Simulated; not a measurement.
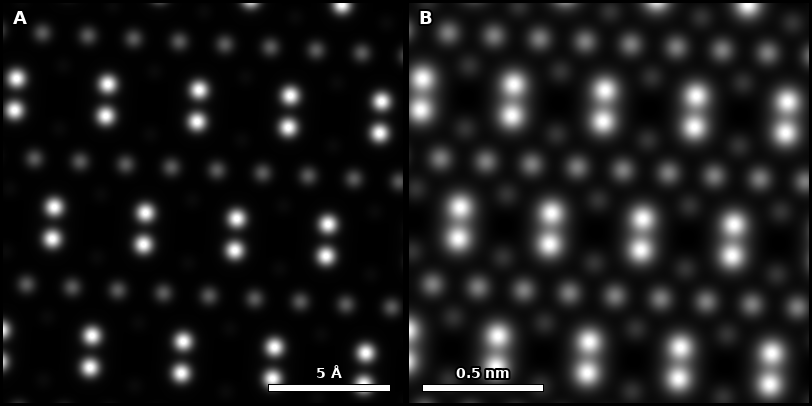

Two simulated images of the same area of CsCuO (Cmcm, No. 63) along [101], with a probe of 0.61 Å. One is incoherent Z contrast (Z^1.7 per atom), the other the projected potential of neutral atoms blurred by the probe (iDPC-like, thin sample). Brightness is counted from the darkest point of the image. Model: the geometry relaxed with the program, DFT r2SCAN, scalar-relativistic, plane waves, PAW.

Which panel is which, and how can one tell?

Answer. A is the Z-contrast image and B the potential image. The columns of 1 O per repeat reach about 4 % of the brightest peak (1 Cs) in A but about 20 % in B, mainly since the potential grows much more slowly with atomic number. The O columns show clearly in B alone.

The r2SCAN cell relaxation behind this (6 atoms in its input) took 2.6 min (wall time) on one thread of Intel Xeon Platinum 8559C (Emerald Rapids). The host was shared with other jobs. The program was a development build.
